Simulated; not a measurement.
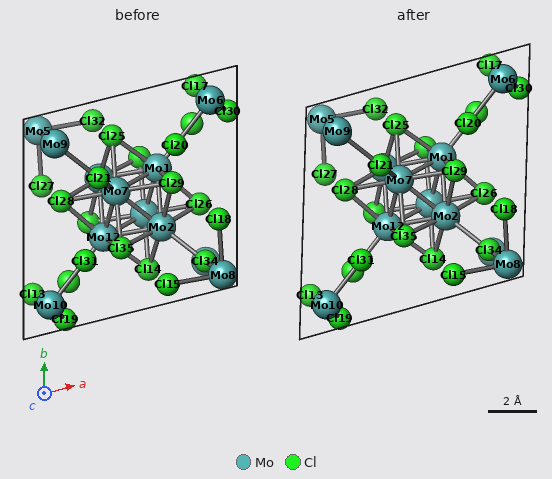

The structure of crystalline MoCl₂ (built on the database_64 type) before (left) and after (right) a relaxation, at one scale.

The picture is a ball-and-stick view of the cell of the calculation, seen along the c axis.

Case: structure listed in a database for this formula (Cmce, No. 64).

The calculation used an electronic-structure code, DFT PBE, scalar-relativistic, plane waves, PAW.

Input file:
```yaml
crystal:
  lattice:
    - [7.3207224409, -5.7061174487, 0.0]
    - [7.3207224409, 5.7061174487, 0.0]
    - [0.0, 0.0, 11.38363907]
  atoms:
    - { symbol: Mo, position: [0.62589473, 0.62589473, 0.5] }
    - { symbol: Mo, position: [0.64609565, 0.35390435, 0.56737426] }
    - { symbol: Mo, position: [0.35390435, 0.64609565, 0.43262574] }
    - { symbol: Mo, position: [0.85390435, 0.14609565, 0.06737426] }
    - { symbol: Mo, position: [0.06726276, 0.93273724, 0.14645417] }
    - { symbol: Mo, position: [0.87410527, 0.87410527, 0.0] }
    - { symbol: Mo, position: [0.43273724, 0.56726276, 0.64645417] }
    - { symbol: Mo, position: [0.93273724, 0.06726276, 0.85354583] }
    - { symbol: Mo, position: [0.14609565, 0.85390435, 0.93262574] }
    - { symbol: Mo, position: [0.12589473, 0.12589473, 0.0] }
    - { symbol: Mo, position: [0.56726276, 0.43273724, 0.35354583] }
    - { symbol: Mo, position: [0.37410527, 0.37410527, 0.5] }
    - { symbol: Cl, position: [0.04331695, 0.19516895, 0.20512996] }
    - { symbol: Cl, position: [0.58512472, 0.17611016, 0.42394294] }
    - { symbol: Cl, position: [0.67611016, 0.08512472, 0.92394294] }
    - { symbol: Cl, position: [0.64865767, 0.35134233, 0.14815739] }
    - { symbol: Cl, position: [0.80483105, 0.95668305, 0.20512996] }
    - { symbol: Cl, position: [0.91487528, 0.32388984, 0.92394294] }
    - { symbol: Cl, position: [0.19516895, 0.04331695, 0.79487004] }
    - { symbol: Cl, position: [0.71157061, 0.71157061, 0.0] }
    - { symbol: Cl, position: [0.35134233, 0.64865767, 0.85184261] }
    - { symbol: Cl, position: [0.21157061, 0.21157061, 0.5] }
    - { symbol: Cl, position: [0.14865767, 0.85134233, 0.35184261] }
    - { symbol: Cl, position: [0.54331695, 0.69516895, 0.29487004] }
    - { symbol: Cl, position: [0.41487528, 0.82388984, 0.57605706] }
    - { symbol: Cl, position: [0.82388984, 0.41487528, 0.42394294] }
    - { symbol: Cl, position: [0.08512472, 0.67611016, 0.07605706] }
    - { symbol: Cl, position: [0.17611016, 0.58512472, 0.57605706] }
    - { symbol: Cl, position: [0.69516895, 0.54331695, 0.70512996] }
    - { symbol: Cl, position: [0.95668305, 0.80483105, 0.79487004] }
    - { symbol: Cl, position: [0.28842939, 0.28842939, 0.0] }
    - { symbol: Cl, position: [0.32388984, 0.91487528, 0.07605706] }
    - { symbol: Cl, position: [0.78842939, 0.78842939, 0.5] }
    - { symbol: Cl, position: [0.85134233, 0.14865767, 0.64815739] }
    - { symbol: Cl, position: [0.45668305, 0.30483105, 0.70512996] }
    - { symbol: Cl, position: [0.30483105, 0.45668305, 0.29487004] }
basis:
  ecutwfc: 420
kpoints:
  mp_grid: { grid: [4, 4, 2] }
hamiltonian:
  xc: pbe
scf:
  occupations: { method: gaussian, width: 0.02 }
output:
  forces: true
  stress: true
  eigenvalues: true
relax:
  adjacent_minimum: "off"
  f_tol: 0.01
  max_steps: 80
  cell: { stress_tol: 0.05 }
```

Run as
```bash
dft run input.yaml --threads 8 --pin off --max-ram 20480MiB --backend cpu --events-out ev --progress --plain --runs-dir out
```

**What changed between the two?**

The energy falls by 0.199 eV per cell of the calculation in 6 accepted moves (7 points after the start). Largest force component: 0.31 eV/Å at the start, 0.002 eV/Å at the end. The pressure goes from 0.85 to 0.01 GPa. The SCF was repeated once at an unchanged geometry on a basis and grid sized afresh for the cell, which shifted the energy by 10.4 meV per cell of the calculation at most. The largest moves relative to the cell, 0.31 Å, are those of Cl20, Cl22, Cl31 and Cl33. Cl22 goes along [1 1 0]. Largest moves by element: Cl 0.31 Å, Mo 0.13 Å. Cell: a = b 9.282 → 9.796 Å (+5.5 %), c 11.384 → 11.587 Å (+1.8 %), γ 75.9° → 72.5°. Volume +11.5 %. Among the contacts that change: Mo11–Mo12 2.601 → 2.618 Å, Mo2–Mo11 2.595 → 2.609 Å, Mo11–Cl16 2.516 → 2.529 Å, Mo10–Cl31 2.380 → 2.387 Å. Among the angles between lasting bonds that change: Mo4–Cl16–Mo11 133.1° → 136.2°. The space group stays Cmce (No. 64).

Timing: the PBE cell relaxation behind this (36 atoms in its input) took 2.3 min on 8 threads of Intel Xeon 6975P-C (Granite Rapids), with a peak memory of 8.3 GiB. The host was shared, so the time is rough. The program was a development build.
